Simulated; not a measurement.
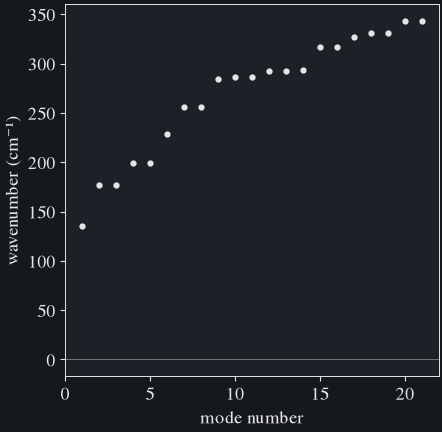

The figure shows the zone-centre optical phonon frequencies (the three acoustic modes are left out) for Ti₃Al₅, space group P4/mmm (No. 123).

Structure:
```yaml
crystal:
  lattice:
    - [3.85485, 0.00000, 0.00000]
    - [0.00000, 3.85485, 0.00000]
    - [0.00000, 0.00000, 8.18863]
  atoms:
    - { symbol: Ti, position: [0.00000, 0.00000, 0.50000] }
    - { symbol: Ti, position: [0.50000, 0.50000, 0.00000] }
    - { symbol: Ti, position: [0.50000, 0.50000, 0.50000] }
    - { symbol: Al, position: [0.00000, 0.50000, 0.25229] }
    - { symbol: Al, position: [0.00000, 0.50000, 0.74771] }
    - { symbol: Al, position: [0.50000, 0.00000, 0.25229] }
    - { symbol: Al, position: [0.50000, 0.00000, 0.74771] }
    - { symbol: Al, position: [0.00000, 0.00000, 0.00000] }
```

How it was computed, with an electronic-structure code: harmonic phonon frequencies at the zone centre with atoms at rest in the given cell, without the long-range term of polar modes, the three translations left out, imaginary frequencies are negative; plane waves with PAW datasets, Γ-centred k mesh. Level: LDA, no spin polarisation.

- wave cutoff: 420 eV
- k mesh: 10×10×4
- occupations: Fermi–Dirac
- smearing width: 0.15 eV
- pressure: 0 GPa
- phonon method: linear response

This calculation gives: highest mode 343.6 cm⁻¹ and lowest optical mode 134.9 cm⁻¹.

Now the cell is compressed by 7.0 % in volume, to 14.15 Å³/atom, with shape and atoms relaxed (pressure 10 GPa against 0). The second calculation uses k mesh 10×10×6. Predict the effect.

The highest mode rises from 343.6 to 389.7 cm⁻¹ (+13 %) and the lowest optical mode rises from 134.9 to 151.8 cm⁻¹ (+13 %). The shift of the highest mode amounts to a Grüneisen parameter of 1.75.

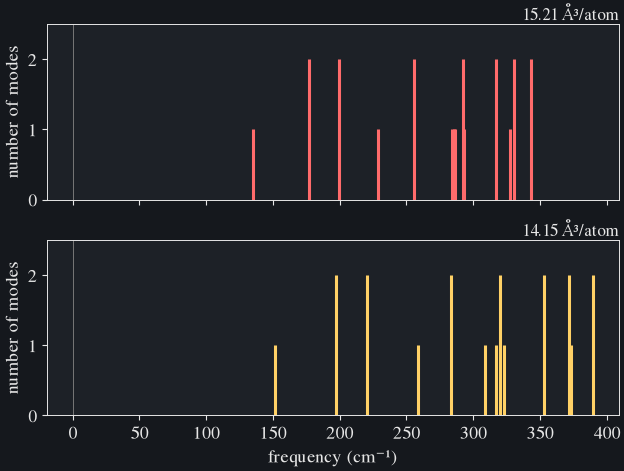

The two results together.

For both, limits of the calculation: metal sensitive to the k mesh.

Of two timed runs behind this (LDA phonon), the shorter took 2.7 min of wall time and the longer 2.8 min, on 2 threads of Intel Xeon 6975P-C (Granite Rapids) or virtual AMD Turin (Zen 5). Launch command: `dft run input.yaml --threads 2 --pin off --max-ram 6144MiB --backend cpu --events-out ev --progress --plain --runs-dir out`. The hosts were shared, and the program was a development build.
